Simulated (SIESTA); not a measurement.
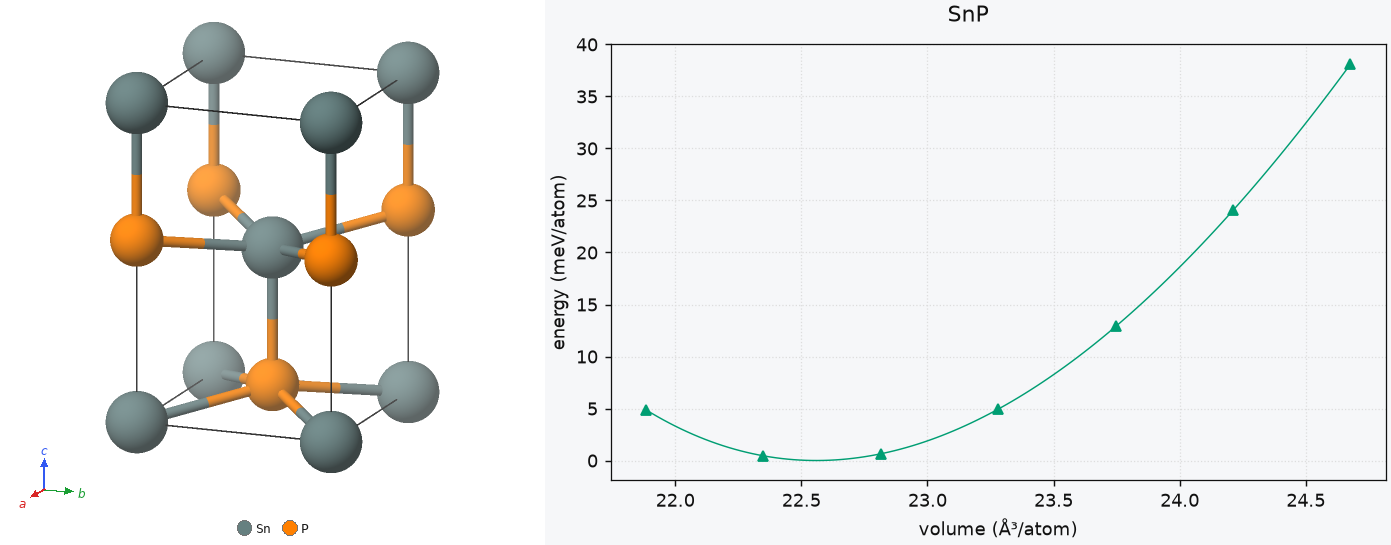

Plotted: energy against volume for SnP, space group I4mm (No. 107). The conventional cell is drawn beside the plot.

Cell as given: a = 3.891 Å, b = 3.891 Å, c = 6.150 Å, α = 90.00°, β = 90.00°, γ = 90.00°; 4 atoms.

Method: DFT in numerical atomic orbitals with pseudopotentials, non-collinear spins; energies at scaled volumes of the given cell, shape and fractions fixed, counted from the fit's minimum, third-order Birch-Murnaghan fit (SIESTA 5.4.2). Level: vdW-DF-cx, spin-orbit coupling, noncollinear.

- k mesh: 5×5×4
- occupations: Fermi–Dirac
- smearing width: 0.05 eV
- potentials: PseudoDojo 0.4 standard NC
- program settings: basis DZP, mesh cutoff 500 Ry

**Give the fitted equation-of-state parameters.**

A third-order Birch–Murnaghan fit gives V0 = 22.56 Å³/atom, B0 = 72.9 GPa and B′ = 4.8.

Caveats: shape and atomic fractions are frozen while scaling, which makes layered, chain and framework solids too stiff.

Timing: the vdW-DF-cx equation of state with spin-orbit coupling behind this (4 atoms in its input) needed 15 min on one thread of Arm Neoverse V1. The host was shared, so the time is rough.
